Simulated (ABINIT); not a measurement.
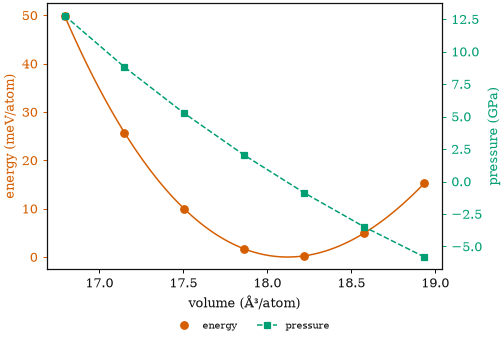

**Figure.** Energy and pressure against volume for MoS₂, space group P6_3/mmc (No. 194).

A third-order Birch–Murnaghan fit gives V0 = 18.12 Å³/atom, B0 = 144 GPa and B′ = 4.2. The energy is 49.97 meV/atom at volume 16.79 Å³/atom and 15.27 meV/atom at 18.94 Å³/atom; the lowest computed point is at volume 18.22 Å³/atom (0.22 meV/atom), in a single well. The pressure falls from 12.78 GPa at volume 16.79 Å³/atom to −5.81 GPa at 18.94 Å³/atom, and changes sign near 18.11 Å³/atom.

How it was computed, with ABINIT 10.8.3: plane-wave DFT, no spin polarisation; energies at scaled volumes of the given cell, shape and fractions fixed, counted from the fit's minimum, third-order Birch-Murnaghan fit. Level: PBE.

- k mesh: 10×10×3
- occupations: Fermi–Dirac
- smearing width: 0.05 eV
- potentials: JTH PAW PBE v2.0
- wave cutoff: 544.2 eV
- program settings: ecut fine grid 1088.46 eV

The given structure:
```
Mo S
1.0
     3.16900    0.00000    0.00000
    -1.58450    2.74443    0.00000
     0.00000    0.00000   12.32400
Mo S
2 4
Direct
  0.66667 0.33333 0.75000
  0.33333 0.66667 0.25000
  0.66667 0.33333 0.37700
  0.33333 0.66667 0.87700
  0.66667 0.33333 0.12300
  0.33333 0.66667 0.62300
```

Limits of the calculation: pressures at fixed basis lie under the slope of the energies; the atomic fractions, and in a volume scan the shape, are frozen while scaling, which makes layered, chain and framework solids too stiff.

The PBE equation of state behind this (6 atoms in its input) took 14 min on one thread of Arm Neoverse V1. The command was `abinit run.abi > log 2>&1`. The host was shared with other jobs, which can slow a run.
